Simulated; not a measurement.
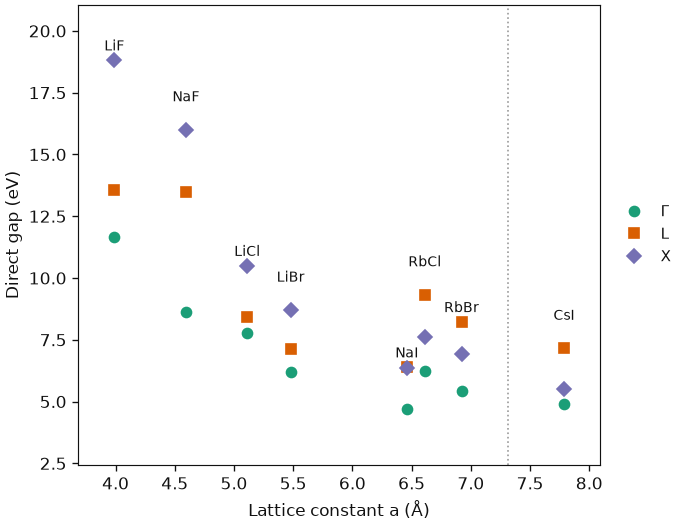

Direct gap at each named k point, for nine rocksalt crystals against the lattice constant, each in a cell relaxed with r2SCAN. All by the program with HSE06, without spin-orbit coupling, no moments; potentials: built-in PAW set.

| compound | a (Å) | k mesh | Γ (eV) | L (eV) | X (eV) |
| --- | --- | --- | --- | --- | --- |
| LiF | 3.990 | 8×8×8 | 11.68 | 13.55 | 18.81 |
| NaF | 4.594 | 6×6×6 | 8.63 | 13.46 | 16.01 |
| LiCl | 5.112 | 6×6×6 | 7.79 | 8.42 | 10.49 |
| LiBr | 5.479 | 6×6×6 | 6.21 | 7.11 | 8.71 |
| NaI | 6.459 | 6×6×6 | 4.69 | 6.38 | 6.35 |
| RbCl | 6.611 | 4×4×4 | 6.25 | 9.33 | 7.61 |
| RbBr | 6.922 | 4×4×4 | 5.44 | 8.22 | 6.94 |
| CsI | 7.786 | 4×4×4 | 4.89 | 7.16 | 5.52 |

CsBr (a = 7.314 Å, dotted line) is left out. Estimate its value at Γ.

Answer. A straight line through the other values at Γ gives 4.60 eV. The run gives 5.47 eV at Γ, 8.26 eV at L and 6.22 eV at X, so the line misses by 0.86 eV: a straight line in the lattice constant doesn't capture this level.

Does the value at Γ follow the lattice constant?

Answer. Loosely: it tends to fall by about 1.5 eV per Å (correlation −0.89). More than one element changes from compound to compound, so size isn't the only cause. The lowest value is 4.69 eV (NaI) and the highest 11.68 eV (LiF).

The PAW data sets were made with another functional. Spin-orbit coupling is left out, which matters for Cs, I and Br. RbCl: the k mesh is thin for exact exchange. The usual form of CsBr is CsCl-type. The usual form of CsI is CsCl-type.

Run times: 9 timed runs behind this (HSE06 single point; inputs of 2 atoms) took 9 to 62 s of wall time each (median 18 s), on 2 to 4 threads of various Arm Neoverse and Intel Xeon processors (where recorded). Launch command of the longest: `dft run input.yaml --threads 2 --pin off --max-ram 2211MiB --backend cpu --events-out ev --progress --plain --runs-dir out`. Some hosts were shared with other jobs. The program was a development build.
